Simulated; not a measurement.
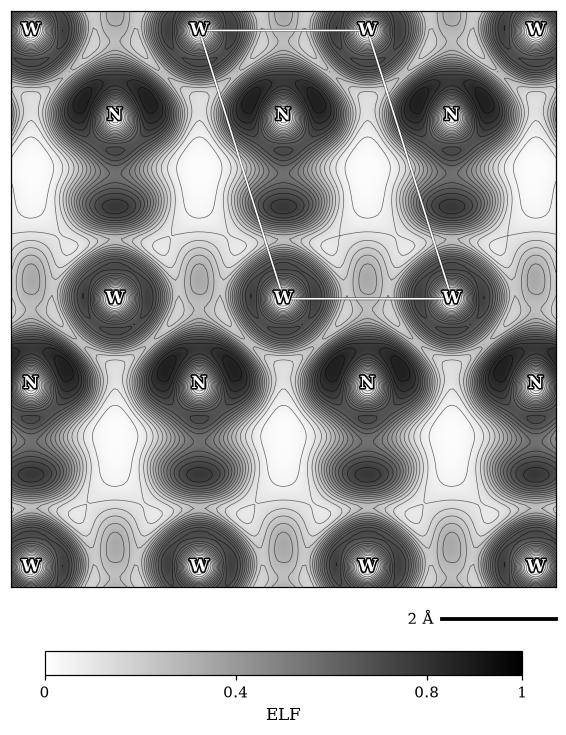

Figure. WN2. ELF on the (011̄) plane of the conventional cell.

Space group P-6m2; a structure from a database of computed crystals, not necessarily the ambient phase; changed on purpose from its base cell (shift of N2 along [0 0 1], its symmetry partners moved alike: -0.034 A in the relaxed cell; volume per atom at fixed shape 9.9740); not relaxed (largest force 1.3 eV/Å); computed pressure about −8 GPa in this cell.

These are results of DFT PBE, scalar-relativistic, plane waves, PAW, not measurements.

> Read the bonding off the picture.

The plane passes through W and N nuclei. Atoms just off the plane (N, 0.8 Å away) can leave unmarked features too. W–N (2.10 Å): the ELF peaks at about 0.85 in the valence shell of N, 0.7 Å from its nucleus, and is about 0.25 at the midpoint. W–W (2.96 Å): the ELF is about 0.30 at the midpoint; no localised pair shows between them. The features right at W lie inside the PAW spheres, where the map follows smoothed inner orbitals and isn't to be read closely.

> Does the calculation make it a metal, or give it a gap?

It is gapped, with a Kohn–Sham gap of 0.89 eV on the k-point mesh, an upper bound to the gap of this method.

The PBE single point behind this (3 atoms in its input) took 4.3 s of wall time on one thread of Intel Xeon 6975P-C (Granite Rapids), with a peak memory of 0.42 GiB. The command was `dft run input.yaml --threads 1 --pin off --max-ram 2048MiB --backend cpu --events-out ev --progress --plain --runs-dir out`. The host was shared, so the time is rough. The program was a development build.
